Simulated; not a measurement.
ZrPt3: several calculations on one system

**1. Vibrations**

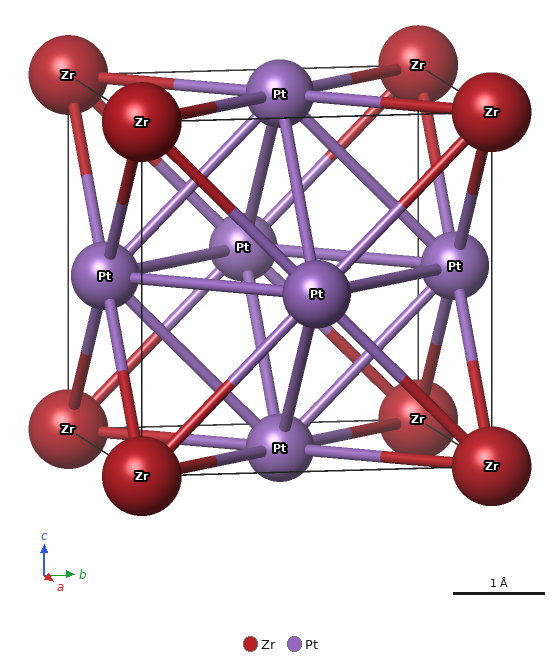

Normal modes of a crystal of ZrPt3 at 0.98 times its rest volume, space group Pm-3m (No. 221), at the zone centre. The picture is a ball-and-stick view of the cell of the calculation, seen slightly off an axis.

Computed with an electronic-structure code, DFT LDA, scalar-relativistic, plane waves, PAW. Set-up: plane-wave cutoff 420 eV; k-point mesh 10 × 10 × 10; occupations fermi dirac; smearing width 0.15 eV; no spin polarisation.

The frequencies depend somewhat on the k-mesh and the smearing.

> Give the spectrum at this point.

The calculation's cell holds 4 atoms, so there are 9 optical modes, in 3 levels. The optical modes span T₂u + 2T₁u. No level is unstable.

| level | symmetry | frequency (cm⁻¹) | activity |
| --- | --- | --- | --- |
| 1 | T₂u | 126 | silent |
| 2 | T₁u | 151 | infrared-active |
| 3 | T₁u | 193 | infrared-active |

In this calculation the crystal has no gap, so free carriers would screen its infrared response.

The displacement patterns (one member of each degenerate set):

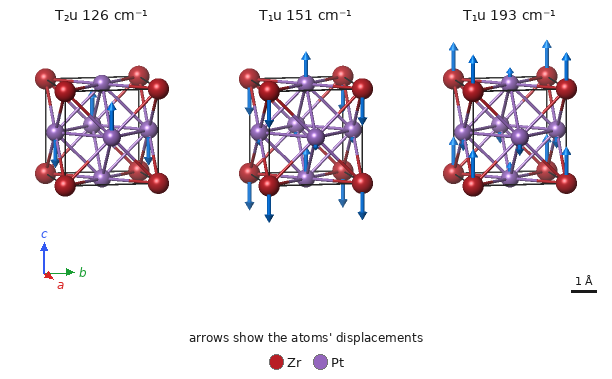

**2. Vibrations**

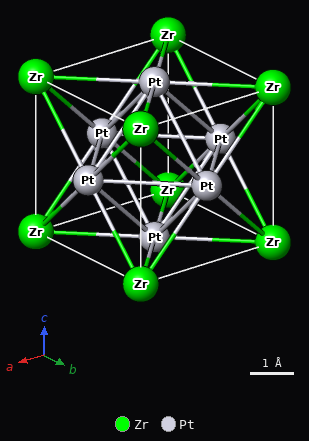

Lattice vibrations of a crystal of ZrPt₃ at 1.02 times its rest volume, space group Pm-3m (No. 221), at the zone centre. The picture is a ball-and-stick view of the cell of the calculation, seen from a free direction.

The calculation used DFT LDA, scalar-relativistic, plane waves, PAW. Set-up: plane-wave cutoff 420 eV; k-point mesh 10 × 10 × 10; occupations fermi dirac; smearing width 0.15 eV; no spin polarisation.

The frequencies depend somewhat on the k-mesh and the smearing.

### List the optical modes.

The calculation's cell holds 4 atoms, so there are 9 optical modes, in 3 levels. The optical modes span T₂u + 2T₁u. No level is unstable.

| level | symmetry | frequency (cm⁻¹) | activity |
| --- | --- | --- | --- |
| 1 | T₂u | 113 | silent |
| 2 | T₁u | 137 | infrared-active |
| 3 | T₁u | 171 | infrared-active |

In this calculation the crystal has no gap, so free carriers would screen its infrared response.

The modes drawn as arrows (one member of each degenerate set):

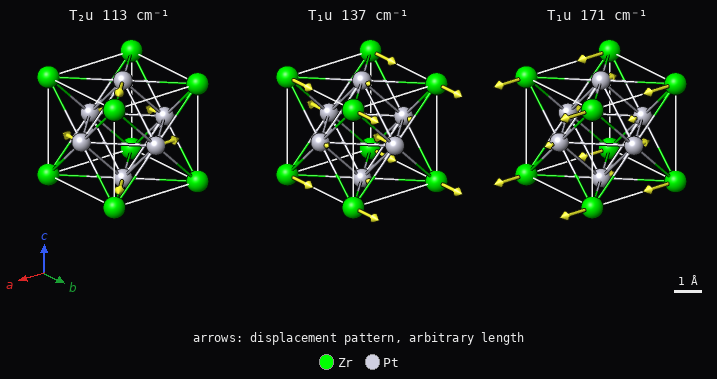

**3. One mode**

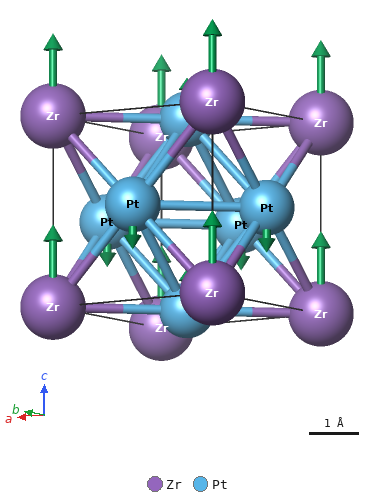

One vibrational mode of solid ZrPt3 at the zone centre. The green arrows are the displacements of the atoms (eigenvector over the root of the mass), of arbitrary overall length and sign. A ball-and-stick model of the cell of the calculation, seen from a free direction.

Theory: DFT LDA, scalar-relativistic, plane waves, PAW. Settings: plane-wave cutoff 420 eV; k-point mesh 10 × 10 × 10; occupations fermi dirac; smearing width 0.15 eV; no spin polarisation.

The frequencies depend somewhat on the k-mesh and the smearing.

Give the symmetry, activity and frequency of this mode.

Answer. This is the T₁u mode (triply degenerate; one member of the set is drawn) at 182 cm⁻¹, the highest optical level, infrared-active by symmetry. All motion is along c; the kinetic energy is shared as Zr 51 %, Pt 49 %. In this calculation the crystal has no gap, so free carriers would screen its infrared response.

Timing: 3 timed runs behind this (LDA phonon) took 3.2 to 3.3 min of wall time each, on one thread of Arm Neoverse V2. Launch command: `dft run input.yaml --threads 1 --pin off --max-ram 3072MiB --backend cpu --events-out ev --progress --plain --runs-dir out`. The hosts were shared, and the program was a development build.
